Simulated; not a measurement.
## Mending a single-point calculation on Eu

System: Eu (Im-3m, 1 atom in the cell).
Method of run 1: DFT, PBEsol, plane waves, PAW.

The structure derives from an entry of the Crystallography Open Database. Text and figures count atoms from 1; the logs count them from 0 in places.

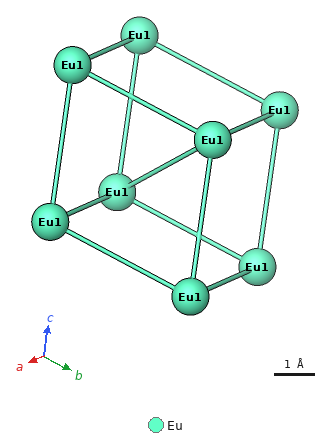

Figure 1. The structure as given in the input (ball-and-stick view of the cell of the calculation, seen slightly off an axis; atoms are numbered from 1 in the order of the input).

### The input, run 1
```yaml
crystal:
  lattice:
    - [-2.303, 2.303, 2.303]
    - [2.303, -2.303, 2.303]
    - [2.303, 2.303, -2.303]
  atoms:
    - { symbol: Eu, position: [0.0, 0.0, 0.0] }
hamiltonian:
  xc: pbesol
  pseudopotentials: { kind: paw }
kpoints:
  mp_grids: { grid: [8, 8, 8] }
scf:
  occupations: { method: fermi_dirac, width: 0.05 }
  max_iter: 80
output:
  forces: true
  stress: true
  eigenvalues: true
```

Command:
```bash
dft run input.yaml --threads 2 --pin off --max-ram 5632MiB --backend cpu --events-out ev --progress --plain --runs-dir out
```

Hardware: 2 threads of Arm Neoverse V1, 24 GiB of memory available, shared host.

### Output (run 1)
```
Error: YAML parse error: error: line 12 column 3: unknown field `mp_grids`, expected one of mp_grid, list, band_path, initial_grid, further_shifts
  --> <input>:12:3
   |
10 |   pseudopotentials: { kind: paw }
11 | kpoints:
12 |   mp_grids: { grid: [8, 8, 8] }
   |   ^ unknown field `mp_grids`, expected one of mp_grid, list, band_path, initial_grid, further_shifts
13 | scf:
14 |   occupations: { method: fermi_dirac, width: 0.05 }
   |
```

What went wrong, and how is the input to be mended?

Answer. The input was spoiled on purpose: a misspelt key (`kpoints.mp_grid`). The program refused the input: “YAML parse error: error: line 12 column 3: unknown field `mp_grids`, expected one of mp_grid, list, band_path, initial_grid, further_shifts --> <input>:12:3 | 10 | pseudopotentials: { kind: paw } 11 | kpoints: 12 | mp_grids: { grid: [8, 8, 8] } | ^ unknown field `mp_grids`, expected one of mp_grid, list, band_path, …”

A run of the same system that converges differs from this input as follows (lines with − go, lines with + come):
```diff
-  mp_grids: { grid: [8, 8, 8] }
+  mp_grid: { grid: [8, 8, 8] }
-  max_iter: 80
```

### Output, shortened to warnings, some set-up lines, iterations and results (run 2)
```
Basis set: ecut = 420 eV, 959 PW (Γ), exchange–correlation on 54×54×54 points (8 copies of the dense FFT grid, shifted against one another)
Symmetry: 48 space group operations
k-points: 29 of 512
Initial density: superposition of atomic densities (neutral atoms: chi_scale 0, normalization atom), corrected by the library's trained network
[...]
SCF iter   1: F=—  HF=-8656.996895 eV  |F-HF|=—  |Δ(HF+E_count)|=         —  Δρ=5.86e-3  dr2=1.49e-2  ethr=1.77e-3  ⟨swp⟩=5.2  Hψ=2055  notcnv=0
SCF iter   2: F=—  HF=-8656.997821 eV  |F-HF|=—  |Δ(HF+E_count)|=   9.25e-4  Δρ=3.79e-3  dr2=5.35e-3  ethr=8.76e-5  ⟨swp⟩=1.0  Hψ=696  notcnv=0
SCF iter   3: F=—  HF=-8657.000281 eV  |F-HF|=—  |Δ(HF+E_count)|=   2.46e-3  Δρ=6.47e-3  dr2=4.08e-3  ethr=3.15e-5  ⟨swp⟩=1.0  Hψ=464  notcnv=0  recentre
SCF iter   4: F=—  HF=-8656.997728 eV  |F-HF|=—  |Δ(HF+E_count)|=   2.55e-3  Δρ=1.47e-3  dr2=1.00e-3  ethr=2.40e-5  ⟨swp⟩=1.0  Hψ=464  notcnv=0
SCF iter   5: F=—  HF=-8656.997734 eV  |F-HF|=—  |Δ(HF+E_count)|=   6.19e-6  Δρ=7.90e-5  dr2=3.79e-6  ethr=5.91e-6  ⟨swp⟩=1.0  Hψ=464  notcnv=0
SCF iter   6: F=—  HF=-8656.997732 eV  |F-HF|=—  |Δ(HF+E_count)|=   1.89e-6  Δρ=2.41e-5  dr2=4.24e-7  ethr=2.23e-8  ⟨swp⟩=2.7  Hψ=724  notcnv=0
SCF iter   7: F=-8656.997732 eV  HF=-8656.997732 eV  |F-HF|=2.09e-9  |Δ(HF+E_count)|=   3.34e-8  Δρ=4.11e-6  dr2=1.10e-8  ethr=5.88e-10  ⟨swp⟩=5.9  Hψ=1983  notcnv=0
SCF 1 converged in 7 iterations: F = -8656.997732 eV  dr2 = 1.10e-8
SCF converged after 7 iterations
Free energy (F): -8656.997732 eV
Harris-Foulkes:  -8656.997732 eV  (|F-HF|=2.09e-9)
Internal energy: -8656.597672 eV  (E = F + TS)
E sigma→0 (E₀):  -8656.797702 eV
Entropy (-TS):   -0.400060 eV (-400.060 meV/atom)
Fermi energy:    7.409638 eV
--- Per-component energies (eV) ---
  E_band       = -79.430908
  E_kinetic    = 354.188531
  E_local      = -2271.968261  (includes V_loc(G=0)·N_el)
  E_nonlocal   = 464.147336
  E_hartree    = 891.714388
  E_xc         = -175.933392
  E_vxc        = -202.148684  (∫ρ·V_xc dr)
  E_paw        = -6275.318660  (= ΣΔE_a)
  E_vpaw       = -207.084029  (= ΣTr[D̂ρ^β])
  E_aug_tail   = -0.000000  (compensation charges beyond the density's cutoff)
  E_ewald      = -1644.014444
  E_core_change = 0.586831  (= ΣΔE_core)
  E_smearing   = -0.400060  (= −TS)
  E_closure    = -0.000000  (closes the sum)
  Σ components = -8656.997732   (vs F -8656.997732, Δ=0.00e0)
--- Forces (eV/Å), atoms counted from 1 ---
  atom   1  Eu     0.00000000    -0.00000000     0.00000000
  max |Σ_I F_I| component: 2.04e-30 eV/Å
--- Stress (GPa, compression-positive) ---
       -5.870735      -0.000000       0.000000
        0.000000      -5.870735      -0.000000
        0.000000       0.000000      -5.870735
  P = ⅓ Tr σ = -5.8707 GPa (-58.707 kbar)
```

### The two runs side by side

| quantity | run 1 | run 2 |
| --- | --- | --- |
| outcome | refused | converged |
| free energy per atom (eV) | – | −8656.9977 |
| gap on the mesh (eV) | – | 0.00 |
| pressure (GPa) | – | −5.87 |
| volume per atom (Å³) | – | 48.86 |
| largest force (eV/Å) | – | 0.000 |
| SCF iterations | – | 7 |
| irreducible k-points | – | 29 |
| plane waves at Γ | – | 959 |

Notes on run 2: The f shell of Eu is treated without spin polarisation, U or localised f states, so volume, moduli and energies can differ much from those of the real material. The cell is under a tension of 5.9 GPa at this level, so it is not at its volume of zero pressure.
